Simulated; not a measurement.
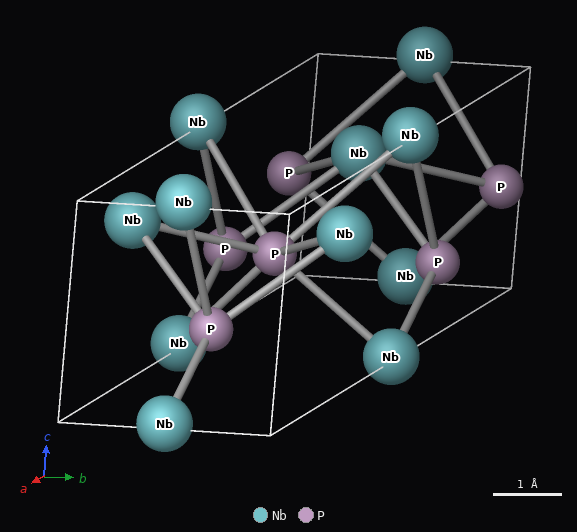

Ball-and-stick drawing of the structure, looking slightly off an axis. Atoms at the boundary of the conventional unit cell (the box) are drawn once for each face, edge or corner they touch.

Lattice parameters: a = 11.768 Å, b = 3.320 Å, c = 3.320 Å, α = 90.00°, β = 106.39°, γ = 90.00°.

> What ratio of elements does the structure have?

NbP. The cell holds 4 Nb, 4 P, counting shared atoms by their share.

> State the lattice type.

Base-centred monoclinic.

> Determine the space group.

Cm (No. 8), with Nb on 2a, Nb on 2a, P on 2a and P on 2a.

> What lies around P?

Each P has six Nb in a distorted trigonal prismatic arrangement at about 2.3 to 2.7 Å.

> What extended units do the bonds make?

The bonds build a three-dimensional framework.

Its origin is a structure listed in the Materials Project. The cell was then strained or its atoms displaced on purpose. The program was used for an electronic-structure calculation on it.

At this level of theory the run's own cell isn't at rest (force components up to 3.1 eV/Å), so its distances can differ from those at equilibrium, the more so the softer the solid.

The PBEsol single point behind this (8 atoms in its input) took 32 s of wall time on 2 threads of Intel Xeon 6975P-C (Granite Rapids), with a peak memory of 1.1 GiB. Command: `dft run input.yaml --threads 2 --pin off --max-ram 5120MiB --backend cpu --events-out ev --progress --plain --runs-dir out`. The host was shared, and the program was a development build.
